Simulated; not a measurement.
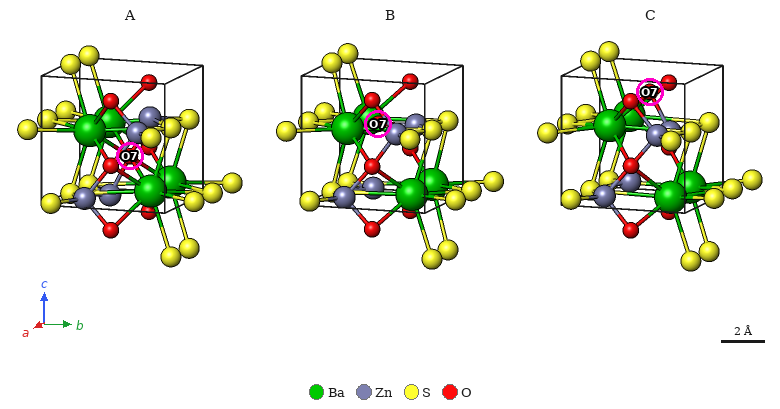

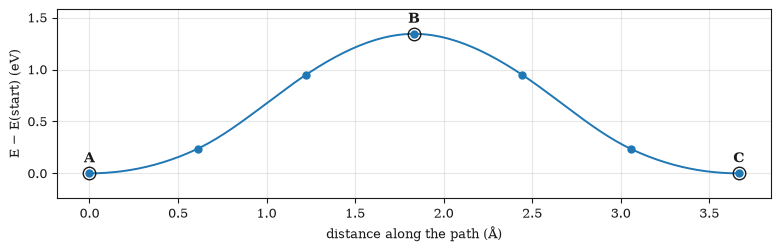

A search for the minimum-energy path of a defect cell of composition Ba$_{4}$Zn$_{4}$S$_{4}$O$_{3}$ with an O vacancy (15 atoms in the cell) by the nudged elastic band. Images are numbered from 0 (start) to 6 (end). Frames A to C are images 0, 3, 6. The picture is a ball-and-stick view of the simulation cell (origin moved), seen slightly off an axis. The moving atom is ringed, with any periodic copies. Bonds to atoms that aren't drawn are left out.

Computed with DFT, PAW plane waves, PBE. Settings: plane-wave cutoff 420 eV; k-point mesh 2 × 2 × 2; cold smearing 0.117 eV; 5 movable images; climbing image; force threshold 0.05 eV/Å; iteration limit 40.

**Describe the mechanism and the energy profile.**

The barrier is about 1.34 eV in both directions, with image 3 at the top; the ends have the same energy. It is a vacancy jump: a nearby atom moves into the empty site and leaves its own site empty. An O atom travels furthest, 3.05 Å from end to end, along +c, on a path that bends up to 0.55 Å away from the straight line. At the highest image its nearest neighbour (Zn) is 1.83 Å away, against 2.09 Å at the start, and the surrounding atoms stand up to 0.31 Å off the mean of their end positions. The band is converged.

Limits of the set-up: the periodic images lie only 6.1 Å apart, so the values are limited by the cell's size.

The run behind this (15 atoms in its input) took 12 min of wall time on 4 threads of Arm Neoverse N1. Launch command: `dft run input.yaml --threads 4 --pin off --max-ram 8192MiB --backend cpu --events-out ev --progress --plain --runs-dir out`. The host was shared with other jobs. The program was a development build.
